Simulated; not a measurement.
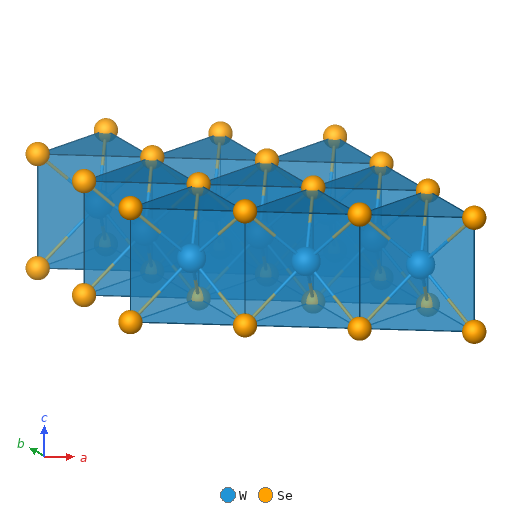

System: WSe₂, space group P-6m2 (No. 187). The picture shows the slab (repeated in the plane, vacuum cut away).

The given structure:
```yaml
crystal:
  lattice:
    - [3.27025, 0.00000, 0.00000]
    - [-1.63513, 2.83212, 0.00000]
    - [0.00000, 0.00000, 16.66122]
  atoms:
    - { symbol: W, position: [0.00000, 0.00000, 0.00000] }
    - { symbol: Se, position: [0.33333, 0.66667, 0.10040] }
    - { symbol: Se, position: [0.33333, 0.66667, 0.89960] }
```

Method: one atom of a crystal moved along a line, all else fixed, by plane-wave density functional theory with PAW datasets, free energies less that of the undisturbed cell; scalar-relativistic. Level: PBEsol, no spin polarisation.

- wave cutoff: 420 eV
- k mesh: 12×12×2
- occupations: Gaussian
- smearing width: 0.05 eV
- k shift: (0, 0, 0) (mesh steps)
- start: relaxed
- moved atom: 2
- direction: (0, −0.7485, −0.6631) (Cartesian unit vector)

Describe the result: the energy change and force along the direction (sum over moved atoms) against displacement. The displacement takes the values −0.100, −0.050, 0.000, 0.025, 0.075, 0.100 Å.

The energy rises on both sides of the starting structure, which is therefore the lowest of these points. The energy change is 0.0553 eV/cell at displacement −0.100 Å and 0.0688 eV/cell at 0.100 Å; the lowest computed point is at displacement 0.000 Å (0.0000 eV/cell). The force along the direction (sum over moved atoms) falls from 1.05 eV/Å at displacement −0.100 Å to −1.46 eV/Å at 0.100 Å, and changes sign near 0.000 Å.

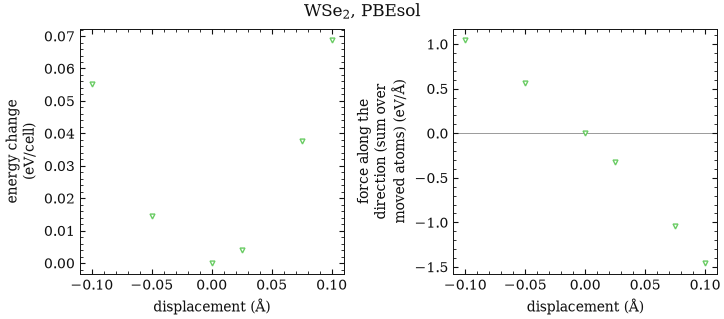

Time and hardware: 6 of the runs behind this (PBEsol single point; inputs of 3 atoms) took 8.9 to 50 s of wall time each (median 45 s), on 1 to 2 threads of Arm Neoverse V2 or Intel Xeon at 2.5 GHz (Skylake/Cascade Lake). Launch command of the longest: `dft run input.yaml --threads 1 --pin off --max-ram 2560MiB --backend cpu --events-out ev --progress --plain --runs-dir out`. The hosts were shared with other jobs. The program was a development build.
